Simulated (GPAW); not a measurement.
System: a slab of MoS2, 6 atoms in the cell.

```cif
data_structure
_symmetry_space_group_name_H-M 'P 1'
_symmetry_Int_Tables_number 1
_cell_length_a 3.1845
_cell_length_b 3.1845
_cell_length_c 21.6705
_cell_angle_alpha 90.000
_cell_angle_beta 90.000
_cell_angle_gamma 120.000
_cell_volume 190.32
loop_
_atom_site_label
_atom_site_type_symbol
_atom_site_fract_x
_atom_site_fract_y
_atom_site_fract_z
_atom_site_occupancy
Mo1 Mo 0.33333 0.66667 0.85116 1
Mo2 Mo 0.66667 0.33333 0.14884 1
S1 S 0.66667 0.33333 0.77963 1
S2 S 0.33333 0.66667 0.07725 1
S3 S 0.66667 0.33333 0.92275 1
S4 S 0.33333 0.66667 0.22037 1
```

GPAW 26.7.0; LDA, the program's PAW data sets (release 1.2.1) made for this functional, spin-orbit coupling, no magnetisation, 6×6×1 k mesh, 600 eV cutoff.

What does the calculation give for the electronic structure? The path is Γ–M–K–Γ.

A semiconductor. The gap along this path is 1.21 eV and indirect, from the valence-band top at Γ to the conduction-band bottom at K; the smallest direct gap is 1.56 eV, at K. The top valence band spans 1.3 eV and the lowest conduction band 1.1 eV. The direct gaps are 2.78 eV at M, 2.32 eV at Γ and 1.56 eV at K.

The k mesh is coarse. Spin-orbit coupling was added after a scalar SCF, so levels and gaps hold it while energy, forces, pressure and moments don't. This program's spin-orbit splittings come out too wide for heavy elements. The spacing between the layers, which shifts such gaps, was taken as given. LDA, GGA and most meta-GGA functionals understate gaps.

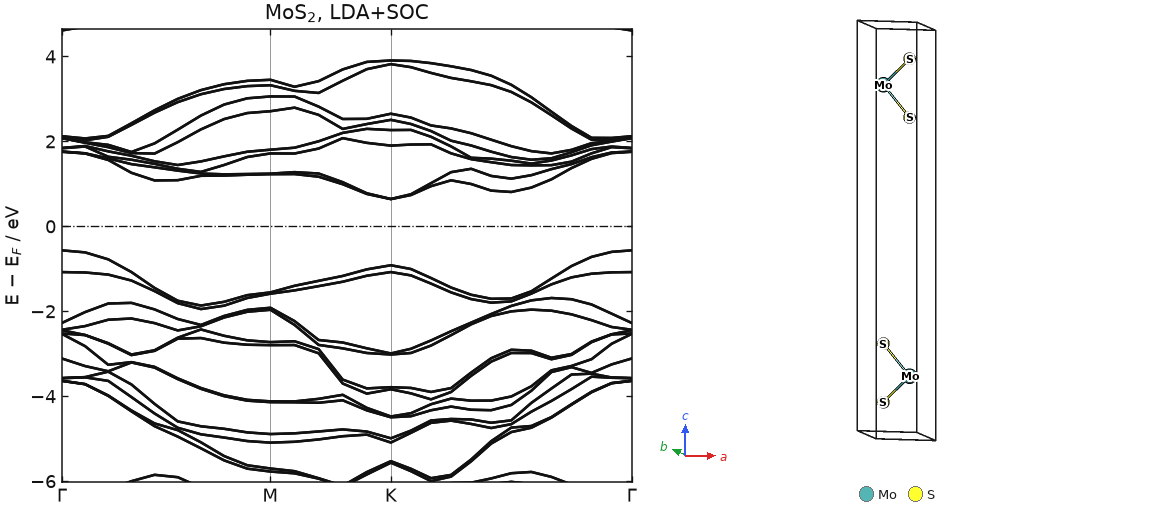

Band structure, beside the structure. Energies are counted from the Fermi level.

The LDA band structure behind this (6 atoms in its input) took 5.1 min (wall time) on one thread of Intel Xeon Platinum 8488C (Sapphire Rapids). The host was shared with other jobs, which can slow a run.
